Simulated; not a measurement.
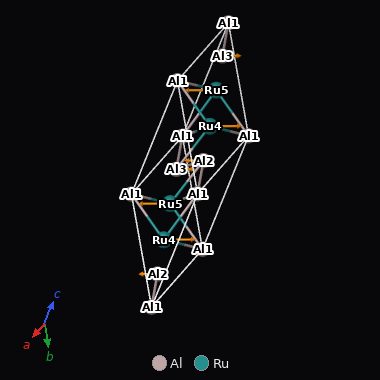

The system is Al₃Ru₂ (I4/mmm, No. 139; 5 atoms in the cell); the picture shows the reference structure; orange arrows give the pattern of the mode. The energy is mapped over a normal mode and a strain (zone-centre modes of the 5-atom cell of this scan) (x along [1 0 0], y along [0 1 0], z along [0 0 1] of the conventional cell). Coordinates scanned: (1) amplitude of mode 4 (145 cm⁻¹), largest displacement in the unstrained cell; (2) equal normal strain along x and y. Nothing is relaxed (the pattern is fixed in fractional coordinates). The scan uses a 7 × 7 grid; 28 points were computed and 21 follow by symmetry. Points are written as (first, second). All energies are given in eV per cell relative to the lowest grid point. Method: DFT PBEsol, scalar-relativistic, plane waves, PAW. Settings: cutoff 420 eV, k-mesh 18×18×18, gaussian smearing 0.15 eV, no spin polarisation.

Its coordinates:

```xyz
5
Lattice="-1.5366 1.5366 7.1253 1.5366 -1.5366 7.1253 1.5366 1.5366 -7.1253" Properties=species:S:1:pos:R:3 pbc="T T T"
Al    0.0000    0.0000    0.0000
Al    0.0000    0.0000   11.4896
Al    0.0000    0.0000    2.7610
Ru    0.0000    0.0000    8.6310
Ru    0.0000    0.0000    5.6196
```

Range: amplitude of mode 4 (145 cm⁻¹), largest displacement in the unstrained cell from −0.15 to 0.15 Å; equal normal strain along x and y from −4.00 to 4.00 %.

Q: What will the energy surface look like?

A: The lowest grid point is at (0.00 Å, 0.00 %). No other kind of well shows on this grid. The highest grid point, (−0.15 Å, −4.00 %), lies 0.579 eV above the lowest.

| second ↓, first → | −0.15 | −0.10 | −0.05 | 0.00 | 0.05 | 0.10 | 0.15 |
| --- | --- | --- | --- | --- | --- | --- | --- |
| 4.00 | 0.438 | 0.354 | 0.303 | 0.286 | 0.303 | 0.354 | 0.438 |
| 2.67 | 0.296 | 0.205 | 0.150 | 0.132 | 0.150 | 0.205 | 0.296 |
| 1.33 | 0.209 | 0.112 | 0.053 | 0.034 | 0.053 | 0.112 | 0.209 |
| 0.00 | 0.188 | 0.083 | 0.021 | 0.000 | 0.021 | 0.083 | 0.188 |
| −1.33 | 0.236 | 0.126 | 0.059 | 0.037 | 0.059 | 0.126 | 0.236 |
| −2.67 | 0.365 | 0.247 | 0.177 | 0.153 | 0.177 | 0.247 | 0.365 |
| −4.00 | 0.579 | 0.455 | 0.381 | 0.356 | 0.381 | 0.455 | 0.579 |

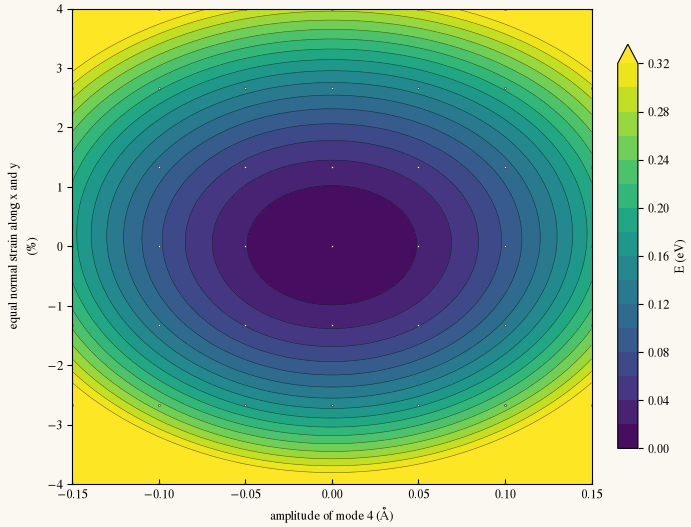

Drawn: filled contours, dots at the grid points, one colour for all values above the top of the scale. Between grid points the surface is interpolated.

Each point was launched as `dft run input.yaml --threads 4 --pin off --max-ram 8192MiB --backend cpu --events-out ev --progress --plain --runs-dir out`. Time for the 28 points that were run: 28 min on 4 threads of Arm Neoverse N1, on a shared host.

PAW datasets: the set soft_1.
